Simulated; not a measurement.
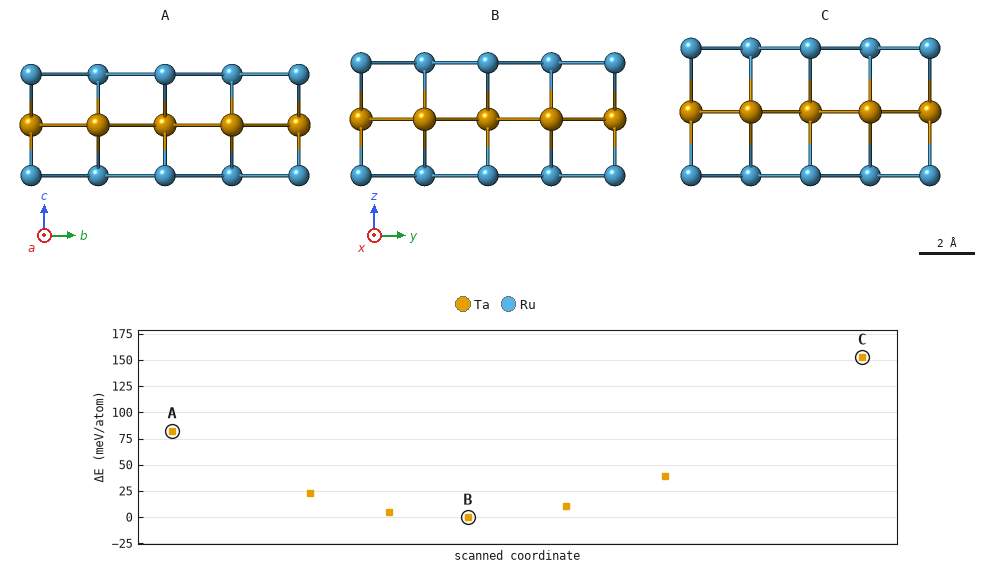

Frames of a one-coordinate scan of crystalline TaRu (Cmmm). x, y and z are the Cartesian axes of the input. Style: ball-and-stick. Shown: the conventional cell (2 times the calculation's cell), repeated 3 × 2 × 1 with one cell outlined, along the a axis. Lengths and directions refer to the drawn axes.

Method: DFT PBEsol, scalar-relativistic, plane waves, PAW. Set-up: plane-wave cutoff 420 eV; k-point mesh 20 × 20 × 12; occupations gaussian; smearing width 0.15 eV; no spin polarisation. Energies (free energies at the smearing named) are counted from the cell as listed in its source, which wasn't relaxed.

> What is being scanned?

The ratio of the cell's length along z to its lengths across, counted as 1 for the reference, is changed at fixed volume (a c/a path), with the atoms kept at their fractional coordinates. In the frames the relative ratio is 0.85 (A), 1.00 (B), 1.20 (C). Of the computed points the lowest is at the relative ratio 1.00, 0.0 meV/atom. The unrelaxed reference is under a pressure of −8.7 GPa. The distortion keeps the space group Cmmm. At the relative ratio 1.20 the cell of the drawing goes a 3.308 → 3.113 Å, b 4.683 → 4.407 Å, c 4.162 → 4.700 Å.

Run times: 7 of the runs behind this (PBEsol single point; inputs of 2 atoms) took 34 to 52 s of wall time each (median 37 s), on one thread of Intel Xeon at 2.5 GHz (Skylake/Cascade Lake). Launch command: `dft run input.yaml --threads 1 --pin off --max-ram 2560MiB --backend cpu --events-out ev --progress --plain --runs-dir out`. The hosts were shared, and the program was a development build.
